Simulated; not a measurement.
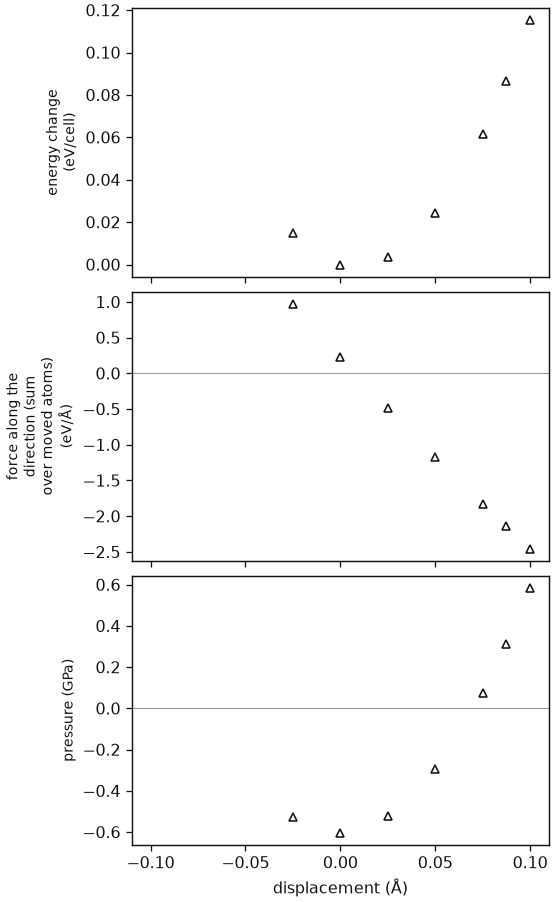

The picture above shows the energy change, force along the direction (sum over moved atoms) and pressure against displacement for AlN, space group P6_3mc (No. 186).

Structure:
```
CELL_PARAMETERS angstrom
3.11100 0.00000 0.00000
-1.55550 2.69421 0.00000
0.00000 0.00000 4.97800
ATOMIC_POSITIONS crystal
Al 0.33333 0.66667 0.00000
Al 0.66667 0.33333 0.50000
N 0.33333 0.66667 0.38500
N 0.66667 0.33333 0.88500
```

Method: all atoms of one element of a crystal moved along a line, all else fixed, by plane-wave density functional theory with PAW datasets, free energies less that of the undisturbed cell, pressure positive in compression; scalar-relativistic. Level: r2SCAN, no spin polarisation.

```json
{"setting": "wave cutoff", "value": "500 eV"}
{"setting": "k mesh", "value": "12×12×6"}
{"setting": "occupations", "value": "Gaussian"}
{"setting": "smearing width", "value": "0.05 eV"}
{"setting": "k shift", "value": "(0, 0, 0) (mesh steps)"}
{"setting": "start", "value": "as given"}
{"setting": "moved element", "value": "Al"}
{"setting": "direction", "value": "(0.5774, 0.5774, 0.5774) (Cartesian unit vector)"}
```

The points at displacement −0.1000 Å, −0.0750 Å and −0.0500 Å are left out of the plot. What values does the calculation give there?

| displacement (Å) | energy change (eV/cell) | force along the direction (sum over moved atoms) (eV/Å) | pressure (GPa) |
| --- | --- | --- | --- |
| −0.1000 | 0.1770 | 3.41 | 0.704 |
| −0.0750 | 0.1025 | 2.56 | 0.119 |
| −0.0500 | 0.0487 | 1.75 | −0.288 |

Note: reference crystal is not relaxed.

Time and hardware: 10 of the runs behind this (r2SCAN single point; inputs of 4 atoms) took 7.8 to 50 s of wall time each (median 35 s), on one thread of Intel Xeon Platinum 8259CL (Skylake/Cascade Lake) or Intel Xeon at 2.7 GHz. Launch command: `dft run input.yaml --threads 1 --pin off --max-ram 2560MiB --backend cpu --events-out ev --progress --plain --runs-dir out`. The hosts were shared with other jobs. The program was a development build.
